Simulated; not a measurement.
# NaBi: geometry relaxation

- system: NaBi (P4/mmm, 2 atoms in the cell)
- method: DFT PBE, scalar-relativistic, plane waves, PAW, no spin polarisation

The structure derives from a Materials Project entry. It belongs to a series of runs on one base structure; here: volume × 1.040. Figures and captions count atoms from 1; the log counts them from 0 in places.

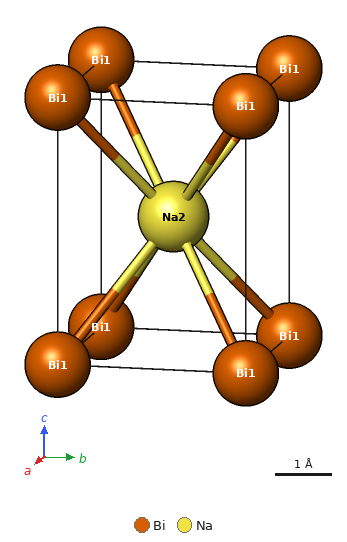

*The input geometry (ball-and-stick view of the cell of the calculation, seen slightly off an axis; atoms are numbered from 1 in the order of the input). An atom can appear more than once, as a periodic image.*

### Input file
```yaml
crystal:
  lattice:
    - [3.5004831071, 0.0, 0.0]
    - [0.0, 3.5004831071, 0.0]
    - [0.0, 0.0, 4.9406551374]
  atoms:
    - { symbol: Bi, position: [0.0, 0.0, 0.0] }
    - { symbol: Na, position: [0.5, 0.5, 0.5] }
basis:
  ecutwfc: 420
  ecutrho_ratio: 4
kpoints:
  mp_grid: { grid: [10, 10, 8] }
hamiltonian:
  xc: pbe
scf:
  occupations: { method: gaussian, width: 0.05 }
output:
  forces: true
  stress: true
  eigenvalues: true
  write_density: true
  write_potential: true
  elf: true
  volumetric_format: npy
relax:
  f_tol: 0.01
  max_steps: 40
  cell: { stress_tol: 0.1, fix: [volume] }
```

Launched with:
```bash
dft run input.yaml --threads 4 --pin off --max-ram 7168MiB --backend cpu --events-out ev --progress --plain --runs-dir out
```

### Log
```
Engine: dft, x86_64-unknown-linux-gnu
Pseudopotentials: kind: paw
Pseudopotential: Bi, paw, valence charge 15, recommended cutoff 420 eV (normal), Bi.paw
Pseudopotential: Na, paw, valence charge 9, recommended cutoff 420 eV (normal), Na.paw
Functional definition: PBE
  parameter kappa = 0.804
  parameter beta = 0.06672455060314922
  exchange = pbe_x(kappa = kappa, mu = beta*pi^2/3)
  correlation = pbe_c(beta = beta)
Crystal: 2 atoms, lattice volume = 60.540 Å³
Basis set: ecut = 420 eV, 1197 PW (Γ), exchange–correlation on 48×48×72 points (8 copies of the dense FFT grid, shifted against one another)
Bands: 16, of which v1, the nominal top of the filled ones, is band 12 counted from 1 (11 counted from 0)
Symmetry: 16 space group operations
Space group: P4/mmm (ITA 123), of the structure as read, at distance tolerance 3.9e-5 Å
k-points: 105 of 800
Non-local potential: Bi, projectors of the file, l = 0: 2, l = 1: 2, l = 2: 2, l = 3: 2
Non-local potential: Na, projectors of the file, l = 0: 3, l = 1: 2, l = 2: 1
PAW form: soft (Blöchl's): semilocal exchange-correlation on the pseudo side does not see the compensation charge
PAW one-centre angular grid: Bi, 590 points (default); XC on 64 Gauss nodes
PAW one-centre angular grid: Na, 110 points (default); XC on 64 Gauss nodes
Initial density: superposition of atomic densities (neutral atoms: chi_scale 0, normalization atom), corrected by the library's trained network
Initial wavefunctions: pseudopotential atomic-orbital guess
Functional: x = pbe(κ = 0.804, μ = 0.2195149727645171), c = pbe(β = 0.06672455060314922)
SCF iter   1: F=—  HF=-13883.586005 eV  |F-HF|=—  |Δ(HF+E_count)|=         —  Δρ=3.26e-3  dr2=1.60e-2  ethr=1.77e-3  ⟨swp⟩=5.7  Hψ=8175  notcnv=0
preconditioner: auto → none  [insulator: Δε(μ)=0.055 eV  Ē_g=8.978 eV  σ=0.050 eV  W_gap=0.54  n_scr=14 (ndim 8)  ℏωp=11.7 eV  f_vac=0.000  D(μ)=0.70/eV (n_scr^D=2)  ε∞_Penn≈2.7]
SCF iter   2: F=—  HF=-13883.579644 eV  |F-HF|=—  |Δ(HF+E_count)|=   6.36e-3  Δρ=9.00e-4  dr2=8.93e-4  ethr=6.66e-5  ⟨swp⟩=2.3  Hψ=3060  notcnv=0  defer=10
SCF iter   3: F=—  HF=-13883.579493 eV  |F-HF|=—  |Δ(HF+E_count)|=   1.51e-4  Δρ=2.78e-4  dr2=5.12e-5  ethr=3.72e-6  ⟨swp⟩=2.0  Hψ=2499  notcnv=0  defer=10
SCF iter   4: F=—  HF=-13883.579487 eV  |F-HF|=—  |Δ(HF+E_count)|=   6.19e-6  Δρ=9.07e-5  dr2=4.55e-6  ethr=2.13e-7  ⟨swp⟩=2.0  Hψ=2452  notcnv=0  defer=10
SCF iter   5: F=—  HF=-13883.579492 eV  |F-HF|=—  |Δ(HF+E_count)|=   5.44e-6  Δρ=1.80e-5  dr2=1.22e-7  ethr=1.90e-8  ⟨swp⟩=2.0  Hψ=1981  notcnv=0  defer=10
SCF iter   6: F=-13883.579492 eV  HF=-13883.579492 eV  |F-HF|=3.35e-9  |Δ(HF+E_count)|=   1.96e-7  Δρ=3.88e-6  dr2=4.13e-9  ethr=4.17e-10  ⟨swp⟩=11.0  Hψ=12573  notcnv=0
SCF 1 converged in 6 iterations: F = -13883.579492 eV  dr2 = 4.13e-9
  greatest PAW one-centre occupation: 0.999 electrons in one spin orbital (limit 2), on the Na atom at site 1 (counted from 0), in its partial waves of l = 0
relax step   1: F+E_penalty+E_count = -13883.57949239 eV  Δ(F+E_penalty+E_count) = +0.000e0 eV  max|allowed force component| = 3.155e-30 eV/Å  Δτ_max = 0.0000 Å  P = -1.053 GPa  Ω = 60.540 Å³  fix = [volume]  reactions: volume -1.053 GPa  (6 SCF iters, dr2 threshold 1.00e-7 eV, accepted)
Initial density: handed on by an earlier stage of this run
Initial wavefunctions: those handed on with the density
iter 1 solved again at ethr=1.05e-7 eV; its pass at ethr=3.10e-3 eV (dr2=2.52e-5 eV) is discarded
SCF iter   1: F=—  HF=-13883.579690 eV  |F-HF|=—  |Δ(HF+E_count)|=         —  Δρ=9.45e-5  dr2=5.62e-6  ethr=1.05e-7  ⟨swp⟩=3.5  Hψ=11155  notcnv=0
preconditioner: auto → Kerker (q_TF=auto, 2.338 Å⁻¹)  [metal: Δε(μ)=0.020 eV  Ē_g=8.961 eV  σ=0.050 eV  W_gap=0.22  n_scr=14 (ndim 8)  ℏωp=11.7 eV  f_vac=0.000  D(μ)=1.01/eV (n_scr^D=2)]
SCF iter   2: F=—  HF=-13883.579666 eV  |F-HF|=—  |Δ(HF+E_count)|=   2.35e-5  Δρ=5.81e-5  dr2=2.48e-6  ethr=2.34e-8  ⟨swp⟩=1.0  Hψ=1680  notcnv=0
SCF iter   3: F=—  HF=-13883.579666 eV  |F-HF|=—  |Δ(HF+E_count)|=   4.14e-7  Δρ=9.90e-6  dr2=1.30e-7  ethr=1.03e-8  ⟨swp⟩=2.0  Hψ=1947  notcnv=0
SCF iter   4: F=-13883.579666 eV  HF=-13883.579666 eV  |F-HF|=9.32e-9  |Δ(HF+E_count)|=   3.16e-9  Δρ=4.08e-6  dr2=1.94e-8  ethr=2.88e-10  ⟨swp⟩=9.9  Hψ=11614  notcnv=0
SCF 2 converged in 4 iterations: F = -13883.579666 eV  dr2 = 1.94e-8
relax step   2: F+E_penalty+E_count = -13883.57966567 eV  Δ(F+E_penalty+E_count) = -1.733e-4 eV  max|allowed force component| = 1.578e-30 eV/Å  Δτ_max = 0.0000 Å  P = -1.038 GPa  Ω = 60.540 Å³  energy of the carried Pulay correction = +8.266e-7 eV  fix = [volume]  reactions: volume -1.038 GPa  (4 SCF iters, dr2 threshold 6.90e-8 eV, accepted)
Initial wavefunctions: pseudopotential atomic-orbital guess (no wavefunctions were taken with the density)
iter 1 solved again at ethr=3.11e-7 eV; its pass at ethr=3.10e-3 eV (dr2=7.48e-5 eV) is discarded
SCF iter   1: F=—  HF=-13883.579678 eV  |F-HF|=—  |Δ(HF+E_count)|=         —  Δρ=4.51e-6  dr2=2.03e-8  ethr=3.11e-7  ⟨swp⟩=3.6  Hψ=12970  notcnv=0
eigensolver tolerance schedule: the retry pair's looser diagonalisation over-reported the residual by 3682.99 of it (diagonalisation noise at 0.59 of the residual, at the tolerance the schedule requests for it); recorded, not acted on — ethr = c·dr2/N_el stays at c = 1.0e-1
SCF iter   2: F=—  HF=-13883.579665 eV  |F-HF|=—  |Δ(HF+E_count)|=   1.24e-5  Δρ=3.00e-6  dr2=1.15e-8  ethr=8.46e-11  ⟨swp⟩=2.8  Hψ=3535  notcnv=0
SCF iter   3: F=—  HF=-13883.579665 eV  |F-HF|=—  |Δ(HF+E_count)|=   1.64e-9  Δρ=1.18e-6  dr2=1.30e-9  ethr=4.80e-11  ⟨swp⟩=2.0  Hψ=1889  notcnv=0
SCF iter   4: F=—  HF=-13883.579665 eV  |F-HF|=—  |Δ(HF+E_count)|=  5.64e-11  Δρ=5.74e-7  dr2=1.59e-10  ethr=5.40e-12  ⟨swp⟩=2.0  Hψ=2936  notcnv=0
SCF iter   5: F=-13883.579665 eV  HF=-13883.579665 eV  |F-HF|=7.28e-12  |Δ(HF+E_count)|=  8.73e-11  Δρ=2.71e-7  dr2=3.33e-11  ethr=1.00e-12  ⟨swp⟩=7.0  Hψ=8227  notcnv=0
SCF 3 converged in 5 iterations: F = -13883.579665 eV  dr2 = 3.33e-11
relax step   3: F+E_penalty+E_count = -13883.57966528 eV  Δ(F+E_penalty+E_count) = +3.884e-7 eV  max|allowed force component| = 2.465e-32 eV/Å  Δτ_max = 0.0000 Å  P = -1.038 GPa  Ω = 60.540 Å³  fix = [volume]  reactions: volume -1.038 GPa  stress off target by 7.86e-2 GPa on what of the cell is left free  SCF on the basis re-selected at this cell (its energy is not comparable with the rows above)  (5 SCF iters)
```

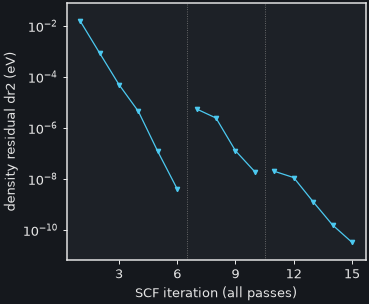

*Convergence of the self-consistent field: density residual dr2 against the SCF iteration. The dotted lines part the SCF passes of the relaxation: geometry steps, rejected trials and re-solves on a re-selected basis.*

The passes take 6, 4 and 5 iterations.

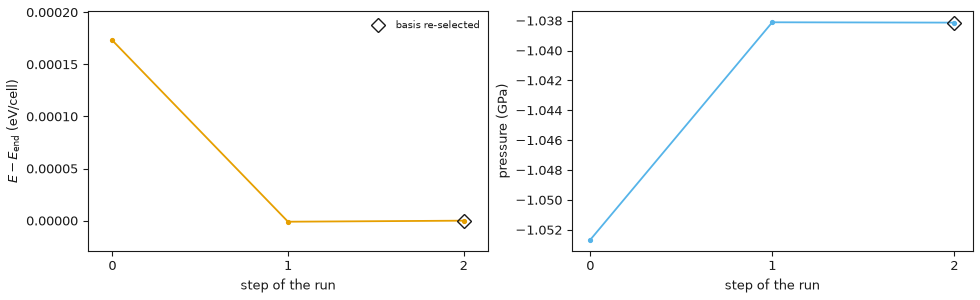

*Progress of the relaxation, step by step (the first geometry is step 0 here and step 1 in the log).*

After 1 geometry step the energy has fallen by 0.2 meV per cell of the calculation. All forces vanish by symmetry, so only the cell relaxes. The pressure goes from −1.05 to −1.04 GPa. The atoms keep their places relative to the cell (all moves are under 0.005 Å). Among the contacts that change: Na2–Na2 3.500 → 3.496 Å. The space group stays P4/mmm (No. 123). A last SCF at the same geometry on a re-selected plane-wave basis shifts the energy by +0.0 meV per cell of the calculation. (Atoms are counted from 1 in the order of the input.)

```
basis re-selected at this cell: Δ(F+E_penalty+E_count) = +3.884e-7 eV, ΔP = -0.000 GPa vs the last step (what re-selecting the basis moved, of the pressure what is left beyond the Pulay correction that the steps carried, after the strain that the cell walked since its last selection, with what the two solves' SCF thresholds leave and, on support functions, any second-order correction that the steps lacked; it is no measure of the basis error at this ecutwfc). This SCF's stress stands 7.86e-2 GPa from its target on what of the cell is left free (relax.cell.stress_tol is 1.00e-1 GPa) and its largest allowed force component is 2.47e-32 eV/Å (relax.f_tol is 1.00e-2 eV/Å): within both
SCF converged after 5 iterations
Free energy (F): -13883.579665 eV
Harris-Foulkes:  -13883.579665 eV  (|F-HF|=7.28e-12)
Internal energy: -13883.578407 eV  (E = F + TS)
E sigma→0 (E₀):  -13883.579036 eV
Entropy (-TS):   -0.001258 eV (-0.629 meV/atom)
Fermi energy:    6.790901 eV
--- Per-component energies (eV) ---
  E_band       = -337.418560
  E_kinetic    = 422.701660
  E_local      = -2852.488555  (includes V_loc(G=0)·N_el)
  E_nonlocal   = 673.984091
  E_hartree    = 969.052630
  E_xc         = -189.750091
  E_vxc        = -193.732038  (∫ρ·V_xc dr)
  E_paw        = -10926.406148  (= ΣΔE_a)
  E_vpaw       = -325.988605  (= ΣTr[D̂ρ^β])
  E_aug_tail   = -0.000463  (compensation charges beyond the density's cutoff)
  E_ewald      = -1980.671530
  E_smearing   = -0.001258  (= −TS)
  E_closure    = 0.000000  (closes the sum)
  Σ components = -13883.579665   (vs F -13883.579665, Δ=0.00e0)
--- Forces (eV/Å), atoms counted from 1 ---
  atom   1  Bi    -0.00000000    -0.00000000     0.00000000
  atom   2  Na     0.00000000     0.00000000     0.00000000
  max |Σ_I F_I| component: 4.93e-32 eV/Å
--- Stress (GPa, compression-positive) ---
       -1.077452       0.000000       0.000000
        0.000000      -1.077452       0.000000
        0.000000       0.000000      -0.959484
  P = ⅓ Tr σ = -1.0381 GPa (-10.381 kbar)
--- Band table (eV; the first three rows and the last of 105) ---
  k-point 0: bands = ["-45.5878", "-17.4977", "-17.4977", "-17.4963", "-15.6342", "-15.4832", "-15.4764", "-15.4405", "-15.4405", "-4.6213", "5.1609", "7.4011", "9.6656", "9.6656", "12.8467", "13.5284"]
  k-point 1: bands = ["-45.5878", "-17.4978", "-17.4978", "-17.4966", "-15.6342", "-15.4832", "-15.4760", "-15.4404", "-15.4404", "-4.5989", "4.6112", "8.1992", "9.6888", "9.6888", "12.9051", "13.6078"]
  k-point 2: bands = ["-45.5878", "-17.4979", "-17.4979", "-17.4973", "-15.6342", "-15.4831", "-15.4749", "-15.4404", "-15.4404", "-4.5432", "3.8063", "9.7432", "9.7463", "9.7463", "13.0595", "13.8454"]
  k-point 104: bands = ["-45.5846", "-17.5317", "-17.5317", "-17.4897", "-15.5720", "-15.4813", "-15.4813", "-15.4123", "-15.3919", "-1.8925", "4.8343", "4.8343", "6.7628", "10.0625", "10.4350", "10.4350"]
--- Relaxed structure (2 steps of the walk, 2 accepted, 1 SCFs on fresh bases) ---
  F+E_penalty+E_count = -13883.57966528 eV   max|allowed force component| = 2.465e-32 eV/Å   (the final SCF, on the basis selected at the relaxed cell)
  cell:  # Å, volume = 60.5397 Å³
    - [3.4961340240136685, 0.0, 0.0]
    - [0.0, 3.4961340240136685, 0.0]
    - [0.0, 0.0, 4.952954828617701]
  atoms:
    - { symbol: Bi, position: [0.0, -4.298357463861757e-37, 0.0] }
    - { symbol: Na, position: [0.5, 0.5, 0.5] }
```

### Trajectory as extended XYZ (Å, eV, eV/Å), 3 frames, from step=1 to step=3
```
2
Lattice="3.5005 0.0000 0.0000 0.0000 3.5005 0.0000 0.0000 0.0000 4.9407" Properties=species:S:1:pos:R:3:forces:R:3 step=1 energy=-13883.57949 pressure_GPa=-1.05
Bi    0.0000    0.0000    0.0000    0.0000   0.0000   0.0000
Na    1.7502    1.7502    2.4703    0.0000   0.0000   0.0000
2
Lattice="3.4961 0.0000 0.0000 0.0000 3.4961 0.0000 0.0000 0.0000 4.9530" Properties=species:S:1:pos:R:3:forces:R:3 step=2 energy=-13883.57967 pressure_GPa=-1.04
Bi    0.0000    0.0000    0.0000    0.0000   0.0000   0.0000
Na    1.7481    1.7481    2.4765    0.0000   0.0000   0.0000
2
Lattice="3.4961 0.0000 0.0000 0.0000 3.4961 0.0000 0.0000 0.0000 4.9530" Properties=species:S:1:pos:R:3:forces:R:3 step=3 energy=-13883.57966 pressure_GPa=-1.04
Bi    0.0000    0.0000    0.0000    0.0000   0.0000   0.0000
Na    1.7481    1.7481    2.4765    0.0000   0.0000   0.0000
```

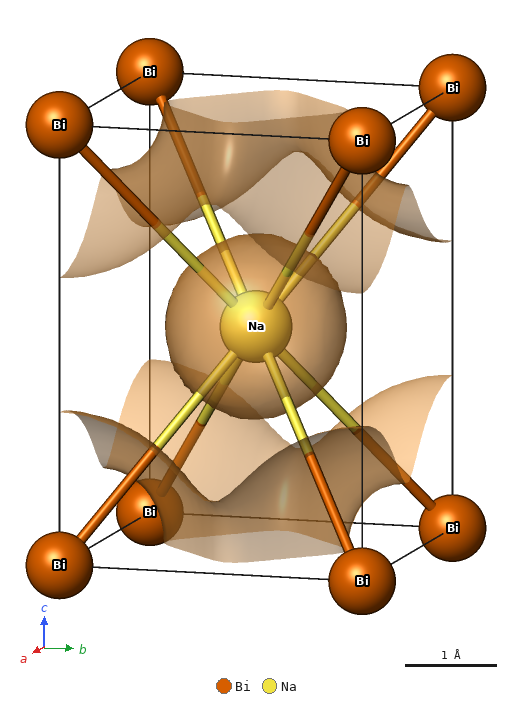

*Isosurface of the valence electron density at 0.1 e/Å³ (orange), seen slightly off an axis. Sticks mark near contacts. The outline is the cell set on symmetry axes.*

At this value the density is joined into sheets; it holds about 90 % of the electrons treated as valence (semicore included). It is pinched off along the Na–Na (3.50 Å) and Na–Bi (3.50 Å) contacts. On the grid the lowest density along these lines, outside the cores, is 0.02 e/Å³ (Na–Na, 3.50 Å) and 0.05 e/Å³ (Na–Bi, 3.50 Å). In a PAW calculation such maps are meaningful between the atoms, not at the nuclei.

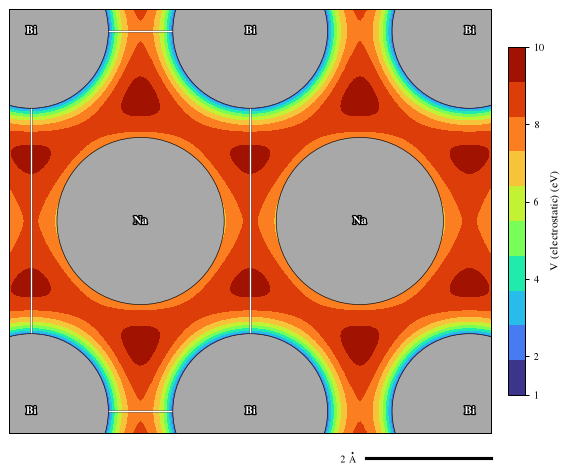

*Electrostatic potential (local pseudopotential plus Hartree) felt by an electron on the (101̄) plane of the conventional cell. Grey discs, where drawn, cover atomic cores.*

The section cuts through Bi and Na sites. Outside the cores the potential energy rises away from the atoms and is highest about 2.0 Å from the nearest atoms; outside the discs it spans about 7 eV, and its zero is arbitrary.

### Results in brief

| quantity | value |
| --- | --- |
| outcome | converged |
| space group (tolerance 0.01 Å) | P4/mmm (123) |
| electrons treated | 24 |
| free energy | −13883.5797 eV |
| Fermi energy | 6.791 eV |
| gap on the k-point mesh | none (metallic) |
| pressure | −1.04 GPa |
| final volume | 60.54 Å³ |
| largest force (length of the vector) at the end | under 0.001 eV/Å |
| final cell | a = 3.496 Å, b = 3.496 Å, c = 4.953 Å, α = 90.00°, β = 90.00°, γ = 90.00° |
| hardware | 4 threads of Intel Xeon @ 2.50GHz (Skylake/Cascade Lake), 32 GiB of memory available, shared host |
| wall time | 7.8 s (CPU time 27 s) |
| peak memory | 0.47 GiB |

### Notes

Spin–orbit coupling is left out, which matters for Bi.
